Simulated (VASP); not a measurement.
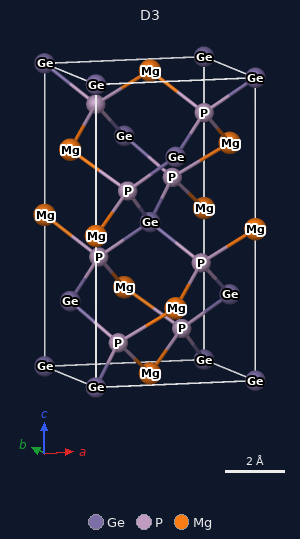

A crystal of MgGeP2 (set up in I-42d), relaxed (cell and atoms) with several dispersion corrections. The picture shows the result with D3. A ball-and-stick model of the conventional cell (2 times the calculation's cell), seen slightly off an axis. Lengths and directions refer to the drawn axes.

Computed with VASP 6.6.1: PBEsol, VASP PAW PBE potentials, recommended. Settings: plane-wave cutoff 600 eV; k-point mesh 5 × 5 × 5; occupations fermi-dirac; smearing width 0.05 eV; no spin polarisation.

| dispersion correction | volume (Å³/atom) | a (Å) | c (Å) |
| --- | --- | --- | --- |
| none | ? | ? | ? |
| D3 | 21.429 | 5.728 | 10.449 |
| D4 | 21.557 | 5.742 | 10.461 |
| D3(BJ) | 21.321 | 5.729 | 10.395 |

Question: Estimate the missing row from the others, and compare with the calculation.

Answer: With none the volume is the largest of the series, above D4 (21.557). The calculation gives 21.919 Å³/atom (a = 5.766 Å, c = 10.547 Å). In order of volume: D3(BJ) < D3 < D4 < none; the spread is 2.8 %.

Run times: 4 timed runs behind this (inputs of 8 atoms) needed 8.6 to 17 min of wall time each, on one MPI rank of Intel Xeon Platinum 8488C (Sapphire Rapids). For example: PBEsol cell relaxation, 8.6 min; PBEsol+D4 cell relaxation, 17 min. This isn't a like-for-like benchmark. The hosts were shared with other jobs, which can slow a run.
